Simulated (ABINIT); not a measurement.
# HfS (P-6m2) in ABINIT: convergence with nband

Aim: find how far nband must go before the results for HfS settle, at r2SCAN. This setting moves, with any that are tied to it; all else stays.

Everything below comes from runs of ABINIT 10.8.3 (patched build). Logs are shortened: lines on timing, memory, paths and dates and some standing lists are left out, and cuts for length are marked. The log counts tension as positive stress, the text compression.

### 1 Starting point

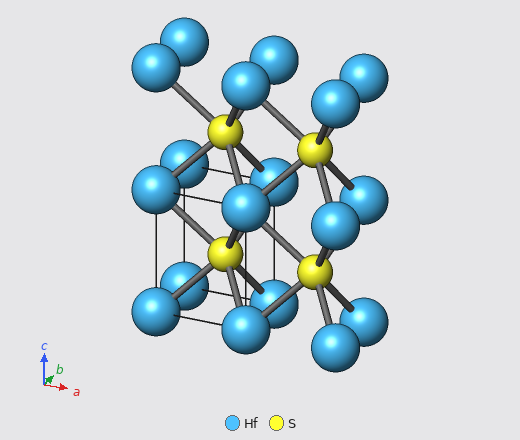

The structure, seen slightly off an axis (hafnium blue, sulfur yellow).

The cell comes from a database or a generator and needn't be the stable form of this composition.

### 2 With nband 10

File run.abi:

```
pp_dirpath "./"
pseudos "Hf.GGA_PBE-JTH.xml, S.GGA_PBE-JTH.xml"

acell 3*1.0 Angstrom
rprim
     3.3851959966     0.0000000000     0.0000000000
    -1.6925979983     2.9316657298     0.0000000000
     0.0000000000     0.0000000000     3.4292359600
ntypat 2
znucl 72 16
natom 2
typat 1 2
xcart
     0.0000000000     0.0000000000     0.0000000000
     3.1985466562     1.8466817726     3.2401583906

ecut 653.073270 eV
pawecutdg 46.0

kptopt 1
ngkpt 9 9 8
nshiftk 1
shiftk 0.0 0.0 0.0

ixc -497498
usekden 1
pawxcdev 0

nband 10
occopt 6
tsmear 0.00367493

nstep 100
tolvrs 1.0e-7

iomode 3
prtwf 0
prtden 0
prteig 0
prtebands 0
enunit 1
```

Potentials or basis: JTH PAW PBE v2.0.

Command:

```console
$ abinit run.abi > log 2>&1
```

run.abo:

```text
.Version 10.8.3 of ABINIT
 Symmetries : space group P-6 m 2 (#187); Bravais hP (primitive hexag.)
================================================================================
 Values of the parameters that define the memory need of the present run
     intxc =       0    ionmov =       0      iscf =      17    lmnmax =      18
     lnmax =       6     mgfft =      30  mpssoang =       3    mqgrid =    3001
     natom =       2  nloc_mem =       2    nspden =       1   nspinor =       1
    nsppol =       1      nsym =      12    n1xccc =       1    ntypat =       2
    occopt =       6   xclevel =       2
       mpw =        1317          nfft =       27000          nkpt =          60
 PAW method is used; the additional fine FFT grid is defined by:
   mgfftf=        40    nfftf =     64000
================================================================================
================================================================================

--------------------------------------------------------------------------------
------------- Echo of variables that govern the present computation ------------
--------------------------------------------------------------------------------
 -outvars: echo values of preprocessed input variables --------
            acell      1.8897261259E+00  1.8897261259E+00  1.8897261259E+00 Bohr
              amu      1.78490000E+02  3.20660000E+01
             ecut      2.40000000E+01 Hartree
           enunit           1
                       outvar_i_n : Printing only first  50 k-points.
              ixc     -497498
                       outvar_i_n : Printing only first  50 k-points.
         kptrlatt        9    0    0      0    9    0      0    0    8
          kptrlen      5.18425343E+01
            natom           2
            nband          10
            ngfft          30      30      30
          ngfftdg          40      40      40
             nkpt          60
            nstep         100
             nsym          12
           ntypat           2
                       prtocc : prtvol=0, do not print more k-points.
           occopt           6
        pawecutdg      4.60000000E+01 Hartree
         pawxcdev           0
           prtden           0
        prtebands           0
           prteig           0
          prtkden           1
            prtwf           0
            rprim      3.3851959966E+00  0.0000000000E+00  0.0000000000E+00
                      -1.6925979983E+00  2.9316657298E+00  0.0000000000E+00
                       0.0000000000E+00  0.0000000000E+00  3.4292359600E+00
          spgroup         187
           tolvrs      1.00000000E-07
           tsmear      3.67493000E-03 Hartree
            typat      1  2
          usekden           1
           useylm           1
                       outvars : Printing only first  50 k-points.
           xangst      0.0000000000E+00  0.0000000000E+00  0.0000000000E+00
                       1.6925979983E+00  9.7722190993E-01  1.7146179800E+00
            xcart      0.0000000000E+00  0.0000000000E+00  0.0000000000E+00
                       3.1985466580E+00  1.8466817740E+00  3.2401583928E+00
             xred      0.0000000000E+00  0.0000000000E+00  0.0000000000E+00
                       6.6666666667E-01  3.3333333333E-01  5.0000000000E-01
            znucl       72.00000   16.00000

================================================================================

 chkinp: Checking input parameters for consistency.

================================================================================
== DATASET  1 ==================================================================

--- !DatasetInfo
iteration_state: {dtset: 1, }
dimensions: {natom: 2, nkpt: 60, mband: 10, nsppol: 1, nspinor: 1, nspden: 1, mpw: 1317, }
cutoff_energies: {ecut:  24.0, pawecutdg:  46.0, }
electrons: {nelect:   1.80000000E+01, charge:   0.00000000E+00, occopt:   6.00000000E+00, tsmear:   3.67493000E-03, }
meta: {optdriver: 0, ionmov: 0, optcell: 0, iscf: 17, paral_kgb: 0, }
...

 Real(R)+Recip(G) space primitive vectors, cartesian coordinates (Bohr,Bohr^-1):
 R(1)=  6.3970933  0.0000000  0.0000000  G(1)=  0.1563210  0.0902520  0.0000000
 R(2)= -3.1985467  5.5400453  0.0000000  G(2)=  0.0000000  0.1805039  0.0000000
 R(3)=  0.0000000  0.0000000  6.4803168  G(3)=  0.0000000  0.0000000  0.1543134
[... 89 lines left out ...]
xred      :
- [  0.0000E+00,   0.0000E+00,   0.0000E+00, Hf]
- [  6.6667E-01,   3.3333E-01,   5.0000E-01,  S]
cartesian_forces: # hartree/bohr
- [ -3.36733587E-28,   1.94413227E-28,  -0.00000000E+00, ]
- [  3.36733587E-28,  -1.94413227E-28,  -0.00000000E+00, ]
force_length_stats: {min:   3.88826454E-28, max:   3.88826454E-28, mean:   3.88826454E-28, }
...

 Integrated electronic density in atomic spheres:
 ------------------------------------------------
 Atom  Sphere_radius  Integrated_density
    1        2.41119          9.53571369
    2        1.90380          3.69447485

================================================================================

 ----iterations are completed or convergence reached----

 Mean square residual over all n,k,spin=   10.195E-06; max=  14.023E-04
 reduced coordinates (array xred) for    2 atoms
       0.000000000000      0.000000000000      0.000000000000
       0.666666666667      0.333333333333      0.500000000000
 rms dE/dt=  2.4874E-27; max dE/dt=  4.3082E-27; dE/dt below (all hartree)
    1       0.000000000000     -0.000000000000      0.000000000000
    2       0.000000000000      0.000000000000      0.000000000000

 cartesian coordinates (angstrom) at end:
    1      0.00000000000000     0.00000000000000     0.00000000000000
    2      1.69259799830000     0.97722190993333     1.71461798000000

 cartesian forces (hartree/bohr) at end:
    1     -0.00000000000000     0.00000000000000    -0.00000000000000
    2      0.00000000000000    -0.00000000000000    -0.00000000000000
 frms,max,avg= 2.2448906E-28 3.3673359E-28   0.000E+00  0.000E+00  0.000E+00 h/b

 cartesian forces (eV/Angstrom) at end:
    1     -0.00000000000000     0.00000000000000    -0.00000000000000
    2      0.00000000000000    -0.00000000000000    -0.00000000000000
 frms,max,avg= 1.1543691E-26 1.7315537E-26   0.000E+00  0.000E+00  0.000E+00 e/A
 length scales=  1.889726125908  1.889726125908  1.889726125908 bohr
              =  1.000000000000  1.000000000000  1.000000000000 angstroms
 Fermi (or HOMO) energy (eV) =   4.27482   Average Vxc (eV)= -12.46861
 Eigenvalues (   eV  ) for nkpt=  60  k points:
 kpt#   1, nband= 10, wtk=  0.00154, kpt=  0.0000  0.0000  0.0000 (reduced coord)
 -60.40064  -28.45122  -28.18432  -28.18432  -12.98500   -0.14812   -0.14812    0.00159
   0.96737    6.09229
 prteigrs : prtvol=0 or 1, do not print more k-points.

--- !EnergyTerms
iteration_state     : {dtset: 1, }
comment             : Components of total free energy in Hartree
kinetic             :  9.99303722245535E+00
hartree             :  7.19520790033233E+00
xc                  : -1.20875216559190E+01
Ewald energy        : -5.04323222386024E+01
psp_core            :  7.52902449285151E+00
local_psp           : -3.84876471260900E+00
PAW spherical_terms :  2.41556053662403E+01
internal            : -1.74957336252510E+01
'-kT*entropy'       : -5.30746468512593E-06
total_energy        : -1.74957389327157E+01
total_energy_eV     : -4.76083309756974E+02
...

--- !EnergyTermsDC
iteration_state     : {dtset: 1, }
comment             : '"Double-counting" decomposition of free energy'
band_energy         : -1.17633220290546E+01
Ewald energy        : -5.04323222386024E+01
psp_core            :  7.52902449285151E+00
xc_dc               : -1.12502847023152E+01
PAW spherical_terms :  4.84209949069083E+01
internal            : -1.74959095702124E+01
'-kT*entropy'       : -5.30746468512593E-06
total_energy_dc     : -1.74959148776771E+01
total_energy_dc_eV  : -4.76088097463276E+02
...

--- !EnergyTermsWithPAWCore
iteration_state     : {dtset: 1, }
comment             : 'Components of total free energy, including PAW core contributions'
Total energy        : -1.54783939130544E+04
Total energy DC     : -1.54783940889994E+04
Total energy (eV)   : -4.21188555235565E+05
Total energy DC (eV): -4.21188560023271E+05
...

 Cartesian components of stress tensor (hartree/bohr^3)
  sigma(1 1)= -2.85408893E-05  sigma(3 2)=  0.00000000E+00
  sigma(2 2)= -2.85408882E-05  sigma(3 1)=  0.00000000E+00
  sigma(3 3)= -2.76863044E-05  sigma(2 1)=  0.00000000E+00

-Cartesian components of stress tensor (GPa)         [Pressure=  8.3132E-01 GPa]
- sigma(1 1)= -8.39701952E-01  sigma(3 2)=  0.00000000E+00
- sigma(2 2)= -8.39701923E-01  sigma(3 1)=  0.00000000E+00
- sigma(3 3)= -8.14559199E-01  sigma(2 1)=  0.00000000E+00

== END DATASET(S) ==============================================================
================================================================================

 -outvars: echo values of variables after computation  --------
            acell      1.8897261259E+00  1.8897261259E+00  1.8897261259E+00 Bohr
           etotal     -1.7495914878E+01
            fcart     -3.3673358697E-28  1.9441322709E-28 -0.0000000000E+00
                       3.3673358697E-28 -1.9441322709E-28 -0.0000000000E+00
            rprim      3.3851959966E+00  0.0000000000E+00  0.0000000000E+00
                      -1.6925979983E+00  2.9316657298E+00  0.0000000000E+00
                       0.0000000000E+00  0.0000000000E+00  3.4292359600E+00
           strten     -2.8540889253E-05 -2.8540888248E-05 -2.7686304433E-05
                       0.0000000000E+00  0.0000000000E+00  0.0000000000E+00
           xangst      0.0000000000E+00  0.0000000000E+00  0.0000000000E+00
                       1.6925979983E+00  9.7722190993E-01  1.7146179800E+00
             xred      0.0000000000E+00  0.0000000000E+00  0.0000000000E+00
                       6.6666666667E-01  3.3333333333E-01  5.0000000000E-01
 Calculation completed.
```

It took 93 s on 1 thread of Arm Neoverse V1, shared host; peak memory 0.14 GiB.

Results:

```
Free energy                                           : -476.0881 eV
Pressure                                              : 0.8 GPa
Band gap on the k mesh                                : none (metal or under the smearing width)
Valence electrons inside the program's atomic spheres : Hf 9.54; S 3.69
```

### 3 With nband 11

Edit run.abi of step 2 so:

```diff
@@ -28,3 +28,3 @@
 
-nband 10
+nband 11
 occopt 6
```

Potentials or basis: JTH PAW PBE v2.0.

Command:

```console
$ abinit run.abi > log 2>&1
```

Wall time 84 s (1 thread of Arm Neoverse V1, shared host); peak memory 0.15 GiB.

Results (log left out):

* Free energy: -476.0881 eV
* Pressure: 0.8 GPa
* Band gap on the k mesh: none (metal or under the smearing width)
* Valence electrons inside the program's atomic spheres: Hf 9.54; S 3.69

### 4 With nband 12

Edit run.abi of step 3 so:

```diff
@@ -28,3 +28,3 @@
 
-nband 11
+nband 12
 occopt 6
```

Command:

```console
$ abinit run.abi > log 2>&1
```

Wall time 91 s (1 thread of Arm Neoverse V1, shared host); peak memory 0.15 GiB.

It converged, with:

```yaml
Free_energy: -476.0881 eV
Pressure: 0.8 GPa
Band_gap_on_the_k_mesh: none (metal or under the smearing width)
Valence_electrons_inside_the_program's_atomic_spheres: Hf 9.54; S 3.69
```

### 5 With nband 13

Edit run.abi of step 4 so:

```diff
@@ -28,3 +28,3 @@
 
-nband 12
+nband 13
 occopt 6
```

Command:

```console
$ abinit run.abi > log 2>&1
```

Wall time 97 s (1 thread of Arm Neoverse V1, shared host); peak memory 0.15 GiB.

It converged, with:

```
Free energy                                           : -476.0881 eV
Pressure                                              : 0.8 GPa
Band gap on the k mesh                                : none (metal or under the smearing width)
Valence electrons inside the program's atomic spheres : Hf 9.54; S 3.69
```

### 6 With nband 14

Edit run.abi of step 5 so:

```diff
@@ -28,3 +28,3 @@
 
-nband 13
+nband 14
 occopt 6
```

Potentials or basis: JTH PAW PBE v2.0.

Command:

```console
$ abinit run.abi > log 2>&1
```

Run time: 1.7 min. Hardware: 1 thread of Arm Neoverse V1, shared host; peak memory 0.15 GiB.

The run converged. Its results:

- Free energy: -476.0881 eV
- Pressure: 0.8 GPa
- Band gap on the k mesh: none (metal or under the smearing width)
- Valence electrons inside the program's atomic spheres: Hf 9.54; S 3.69

### 7 With nband 17

Edit run.abi of step 6 so:

```diff
@@ -28,3 +28,3 @@
 
-nband 14
+nband 17
 occopt 6
```

Command:

```console
$ abinit run.abi > log 2>&1
```

Run time: 2 min. Hardware: 1 thread of Arm Neoverse V1, shared host; peak memory 0.15 GiB.

It converged, with:

| Property | Result |
| --- | --- |
| Free energy | -476.0881 eV |
| Pressure | 0.8 GPa |
| Band gap on the k mesh | none (metal or under the smearing width) |
| Valence electrons inside the program's atomic spheres | Hf 9.54; S 3.69 |

### 8 With nband 23

Edit run.abi of step 7 so:

```diff
@@ -28,3 +28,3 @@
 
-nband 17
+nband 23
 occopt 6
```

Command:

```console
$ abinit run.abi > log 2>&1
```

It took 2.7 min on 1 thread of Arm Neoverse V1, shared host; peak memory 0.16 GiB.

It converged, with:

| Quantity | Value |
| --- | --- |
| Free energy | -476.0881 eV |
| Pressure | 0.8 GPa |
| Band gap on the k mesh | none (metal or under the smearing width) |
| Valence electrons inside the program's atomic spheres | Hf 9.54; S 3.69 |

### 9 The series at a glance

| nband | energy less the tightest run (meV/atom) | SCF cycles | CPU time (s) | peak memory (GiB) |
| --- | --- | --- | --- | --- |
| 10 | 0.00 | 11 | 92 | 0.14 |
| 11 | 0.00 | 9 | 84 | 0.15 |
| 12 | 0.00 | 9 | 91 | 0.15 |
| 13 | 0.00 | 9 | 97 | 0.15 |
| 14 | 0.00 | 9 | 100 | 0.15 |
| 17 | 0.00 | 9 | 120 | 0.15 |
| 23 | 0.00 | 9 | 160 | 0.16 |

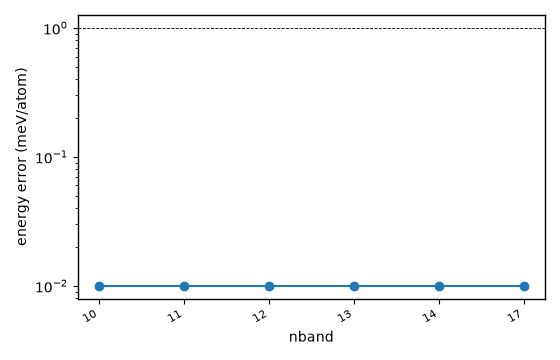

Size of the energy error against the tightest run, which is left out; errors under 0.01 meV/atom are drawn at 0.01, and the dashed line marks 1 meV/atom.

Against the tightest run, the energy stays within 1 meV/atom from 10 on. The tightest run that finished is the yardstick and may itself not be fully converged.

Caveats: totals of a meta-GGA on PAW files have another zero than those of a GGA; the PAW data sets were made with another functional, which shifts forces and pressure a little.
